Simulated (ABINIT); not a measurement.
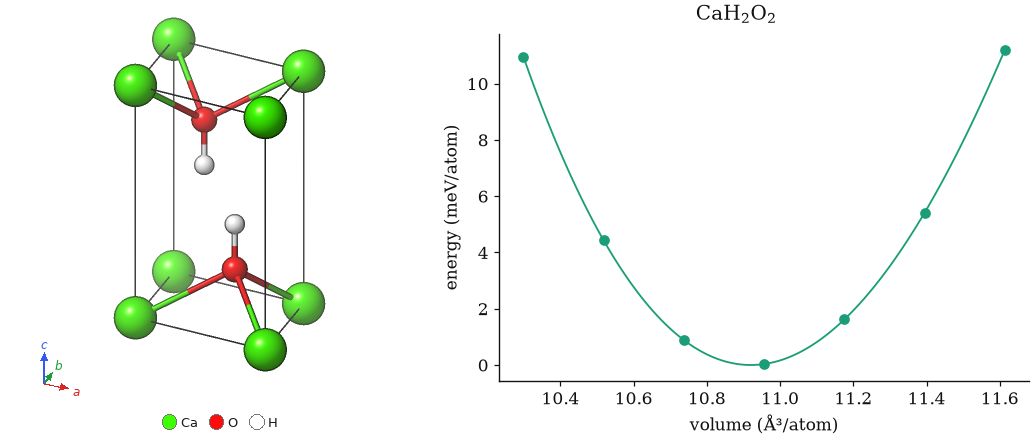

The picture above shows the energy against volume for CaH₂O₂, space group P-3m1 (No. 164). The conventional cell is drawn beside the plot.

The given structure:
```yaml
crystal:
  lattice:
    - [3.58900, 0.00000, 0.00000]
    - [-1.79450, 3.10817, 0.00000]
    - [0.00000, 0.00000, 4.91100]
  atoms:
    - { symbol: Ca, position: [0.00000, 0.00000, 0.00000] }
    - { symbol: O, position: [0.66667, 0.33333, 0.23410] }
    - { symbol: O, position: [0.33333, 0.66667, 0.76590] }
    - { symbol: H, position: [0.66667, 0.33333, 0.42850] }
    - { symbol: H, position: [0.33333, 0.66667, 0.57150] }
```

Computed with ABINIT 10.8.3: plane-wave DFT, no spin polarisation; energies at scaled volumes of the given cell, shape and fractions fixed, counted from the fit's minimum, third-order Birch-Murnaghan fit. Level: PBEsol.

```tsv
setting	value
k mesh	9×9×6
occupations	Fermi–Dirac
smearing width	0.05 eV
potentials	PseudoDojo NC SR PBEsol v0.4.1 standard
wave cutoff	1143 eV
```

From this curve and the settings, what does the calculation give for the pressure at the same points?

The pressure falls from 5.90 GPa at volume 10.30 Å³/atom to −4.95 GPa at 11.61 Å³/atom, and changes sign near 10.92 Å³/atom.

| volume (Å³/atom) | pressure (GPa) |
| --- | --- |
| 10.30 | 5.90 |
| 10.52 | 3.61 |
| 10.74 | 1.54 |
| 10.96 | −0.33 |
| 11.18 | −2.03 |
| 11.39 | −3.56 |
| 11.61 | −4.95 |

Note: pressures at fixed basis lie under the slope of the energies; the atomic fractions, and in a volume scan the shape, are frozen while scaling, which makes layered, chain and framework solids too stiff.

Timing: the PBEsol equation of state behind this (5 atoms in its input) took 6 min on 4 MPI ranks of Arm Neoverse V1. Launch command: `mpirun --bind-to none -np 4 abinit run.abi > log 2>&1`. The host was shared with other jobs, which can slow a run.
